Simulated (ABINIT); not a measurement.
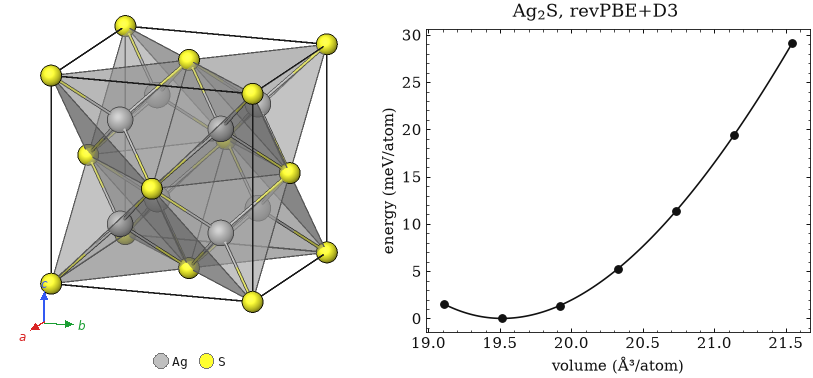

The picture above shows the energy against volume for Ag₂S, space group Fm-3m (No. 225). The conventional cell is drawn beside the plot.

Structure:
```
CELL_PARAMETERS angstrom
0.00000 3.12399 3.12399
3.12399 0.00000 3.12399
3.12399 3.12399 0.00000
ATOMIC_POSITIONS crystal
Ag 0.25000 0.25000 0.25000
Ag 0.75000 0.75000 0.75000
S 0.00000 0.00000 0.00000
```

Calculation (ABINIT 10.8.3): plane-wave DFT, no spin polarisation; energies at scaled volumes of the given cell, shape and fractions fixed, counted from the fit's minimum, third-order Birch-Murnaghan fit. Level: revPBE with D3.

| setting | value |
| --- | --- |
| k mesh | 7×7×7 |
| occupations | Fermi–Dirac |
| smearing width | 0.05 eV |
| potentials | JTH PAW PBE v2.0 |
| wave cutoff | 544.2 eV |
| program settings | ecut fine grid 1088.46 eV |

This calculation gives: equilibrium volume 19.52 Å³/atom and bulk modulus 54.8 GPa.

Now the level changes from revPBE with D3 to revPBE. What happens?

The equilibrium volume rises from 19.52 to 20.98 Å³/atom (+7.5 %) and the bulk modulus rises from 54.8 to 55.8 GPa (+1.8 %).

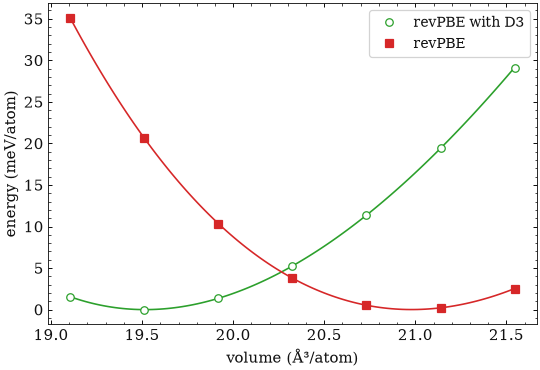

The two results together.

For both, limits of the calculation: pressures at fixed basis lie under the slope of the energies.

V0 and the bulk modulus come from third-order Birch–Murnaghan fits.

Wall-clock times with 3 atoms in the input: revPBE equation of state, 2.8 min; revPBE+D3 equation of state, 2.8 min. They ran on one thread of Arm Neoverse V1. Launch command: `abinit run.abi > log 2>&1`. This isn't a like-for-like benchmark. The hosts were shared with other jobs.
